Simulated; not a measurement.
SnO2

The calculation's input:

```
crystal:
  lattice:
    - [-2.0000686112, 2.0000686112, 5.1236788559]
    - [2.0000686112, -2.0000686112, 5.1236788559]
    - [2.0000686112, 2.0000686112, -5.1236788559]
  atoms:
    - { symbol: Sn, position: [0.0, 0.0, 0.0] }
    - { symbol: Sn, position: [0.75, 0.25, 0.5] }
    - { symbol: O, position: [0.54652259, 0.04652259, 0.5] }
    - { symbol: O, position: [0.20347741, 0.20347741, 0.0] }
    - { symbol: O, position: [0.95347741, 0.45347741, 0.5] }
    - { symbol: O, position: [0.79652259, 0.79652259, 0.0] }
hamiltonian:
  xc: pbesol
  pseudopotentials: { kind: paw }
kpoints:
  mp_grid: { grid: [9, 9, 9] }
scf:
  occupations: { method: fermi_dirac, width: 0.05 }
output:
  forces: true
  stress: true
  eigenvalues: true
  write_density: true
  write_potential: true
  elf: true
  volumetric_format: npy
relax:
  f_tol: 0.01
  max_steps: 40
  cell: { stress_tol: 0.05 }
```

Run with:

```sh
dft run input.yaml --threads 2 --pin off --max-ram 5632MiB --backend cpu --events-out ev --progress --plain --runs-dir out
```

Below, planes, directions and counts refer to the conventional cell (a = 4.01 Å, b = 4.01 Å, c = 10.25 Å, α = 90.00°, β = 90.00°, γ = 90.00°).

The fields are those of the relaxed geometry.

Space group I4₁/amd; a structure from a database of computed crystals, not necessarily the ambient phase.

Theory: Kohn-Sham DFT of a periodic cell, PBEsol, built-in PAW.

Q: Predict the valence pseudo-density and electron localisation function between the atoms.

A: Sn–O (2.06 Å): ρ is about 0.66 e/Å³ halfway; the ELF peaks at about 0.80 in the valence shell of O, 0.6 Å from its nucleus, and is about 0.25 at the midpoint: no shared electron pair shows on this line.

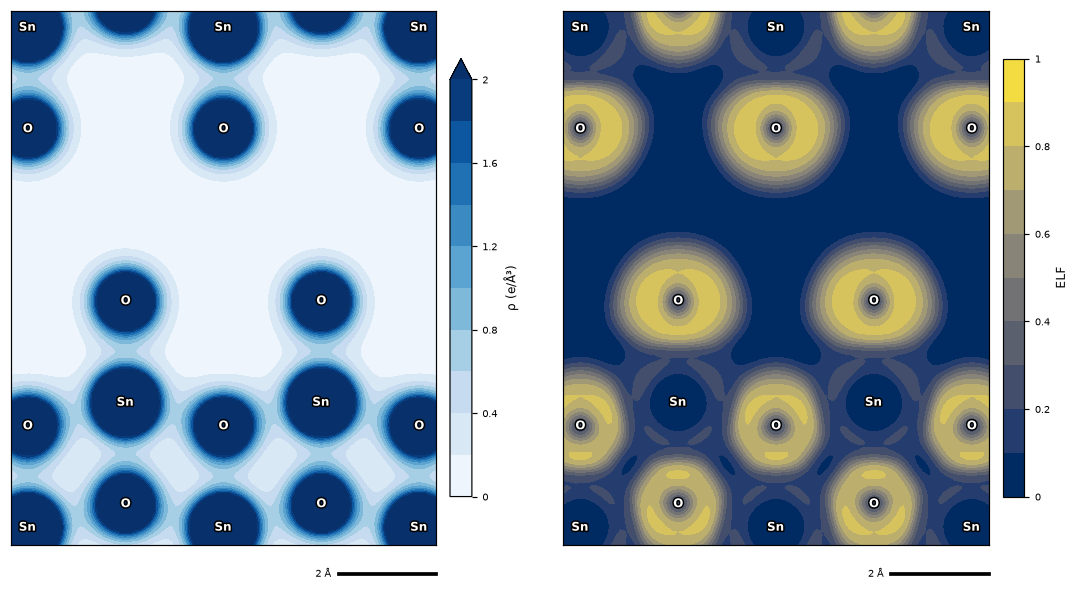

Computed valence pseudo-density and electron localisation function on the (100) plane of the conventional cell, in this order. 

The density is the valence pseudo-density of a PAW calculation; it isn't the true density close to the nuclei.
